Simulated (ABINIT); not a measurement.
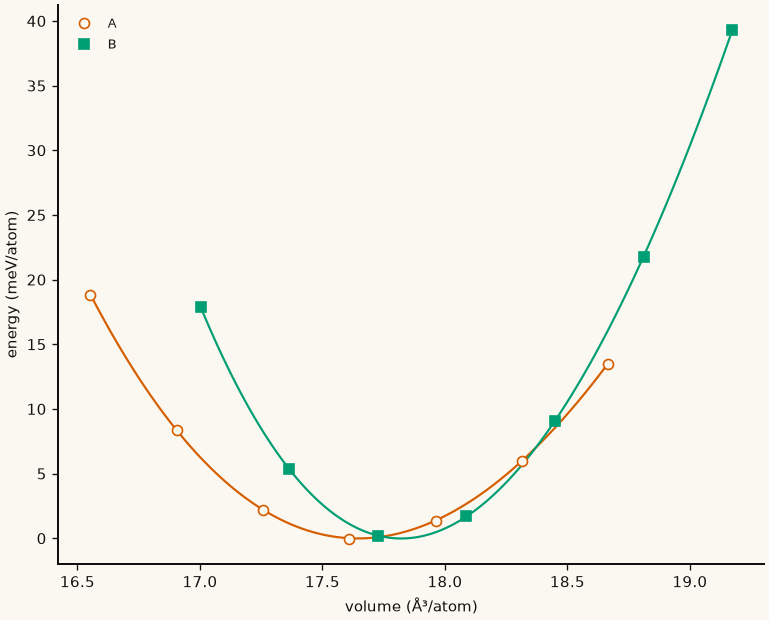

The figure compares two calculations of the energy against volume, each curve from its own zero. The first is for MgS, space group Fm-3m (No. 225).

The cell holds 2 atoms.

How it was computed, with ABINIT 10.8.3: plane-wave DFT, no spin polarisation; energies at scaled volumes of the given cell, shape and fractions fixed, counted from the fit's minimum, third-order Birch-Murnaghan fit. Level: r2SCAN.

- k mesh: 9×9×9
- occupations: Fermi–Dirac
- smearing width: 0.05 eV
- potentials: JTH PAW PBE v2.0
- wave cutoff: 653.1 eV
- program settings: ecut fine grid 1251.72 eV

In the second, Mg is replaced by Zr on all its sites, which gives ZrS in the same structure.

Question: Which of A and B is the second calculation, and what did the change do?

Answer: B. The equilibrium volume rises from 17.64 to 17.82 Å³/atom (+1.0 %) and the bulk modulus rises from 80.5 to 140.2 GPa (+74 %).

For both, limits of the calculation: pressures at fixed basis lie under the slope of the energies.

V0 and the bulk modulus come from third-order Birch–Murnaghan fits.

Of two timed runs behind this (r2SCAN equation of state; inputs of 2 atoms), the shorter took 4 min of wall time and the longer 4.5 min, on one thread of Arm Neoverse V2 or Intel Xeon 6975P-C (Granite Rapids). Launch command: `abinit run.abi > log 2>&1`. The hosts were shared with other jobs, which can slow a run.
